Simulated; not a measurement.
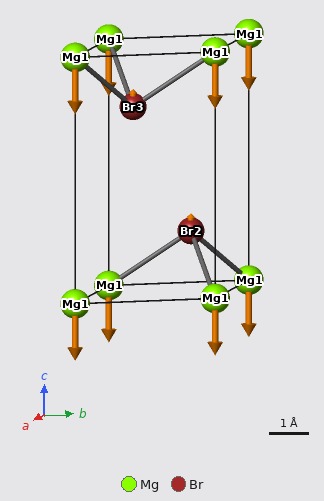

Phonons of crystalline MgBr2 at 0.98 times its rest volume, space group P-3m1 (No. 164), at the zone centre. The optical levels lie at 92 (×2), 144, 208 (×2), 306 cm⁻¹. One mode is drawn. Displacements are drawn as orange arrows; their common scale and sign are arbitrary. The picture is a ball-and-stick view of the cell of the calculation, seen slightly off an axis.

These are results of an electronic-structure code, DFT PBEsol, scalar-relativistic, plane waves, PAW, not measurements. Settings: plane-wave cutoff 420 eV; k-point mesh 9 × 9 × 4; occupations fixed; no spin polarisation.

Frequencies are those without the non-analytic (LO–TO) term.

Question: Which of these frequencies is the drawn mode's?

Answer: The level at 306 cm⁻¹. This is the A₂u mode, the highest optical level, infrared-active by symmetry. The Mg sublattice moves against the Br sublattice, along c; the kinetic energy is shared as Mg 87 %, Br 13 %. Its infrared intensity is 2.2 (D/Å)²/amu.

The PBEsol phonon run behind this took 99 s on one thread (processor not recorded). The program was a development build.
